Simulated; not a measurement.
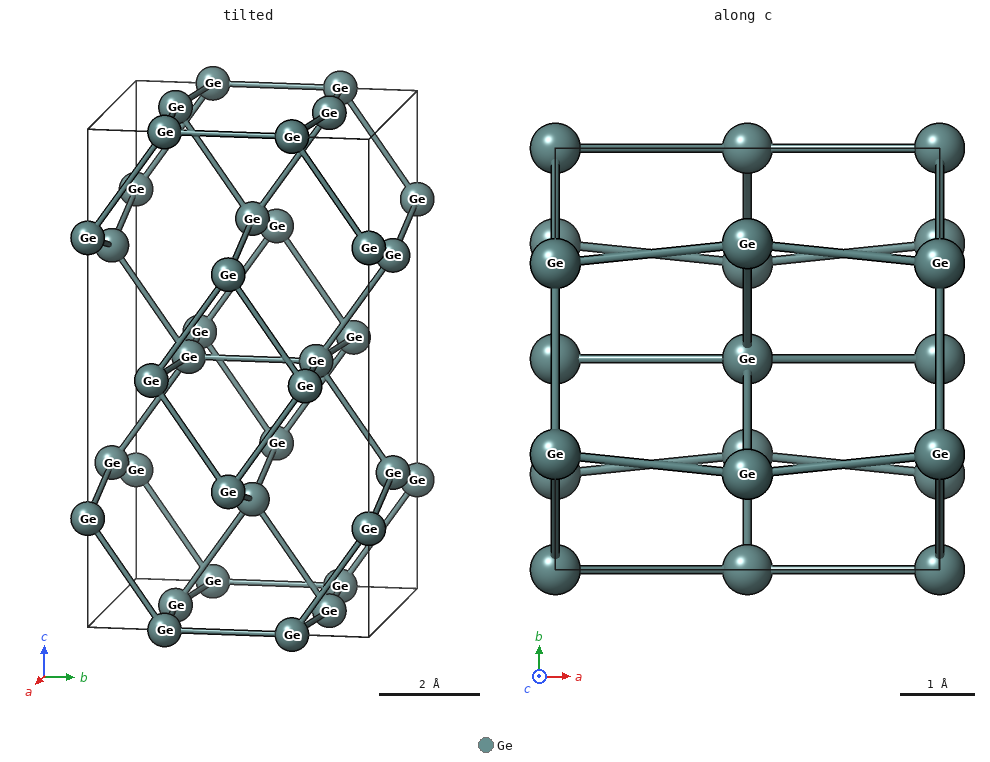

We look at a ball-and-stick model of the crystal slightly off an axis and along the c axis. The conventional unit cell is drawn as a box.

The bonds drawn are Ge–Ge up to 2.93 Å (cut-off distances).

### What is the number of atoms per cell?

16 (germanium), counting shared atoms by their share.

### What are the crystal system and the lattice centring?

Face-centred orthorhombic.

### Identify the space group.

Fmmm (No. 69), with Ge on 8i and Ge on 8h.

Origin of the cell: a structure listed in the Materials Project. Earlier steps of the study may have refined or changed the cell and positions. It was run through an electronic-structure code as a DFT input.

The PBE single point behind this (4 atoms in its input) took 5.7 s of wall time on one thread (processor not recorded). The program was a development build.
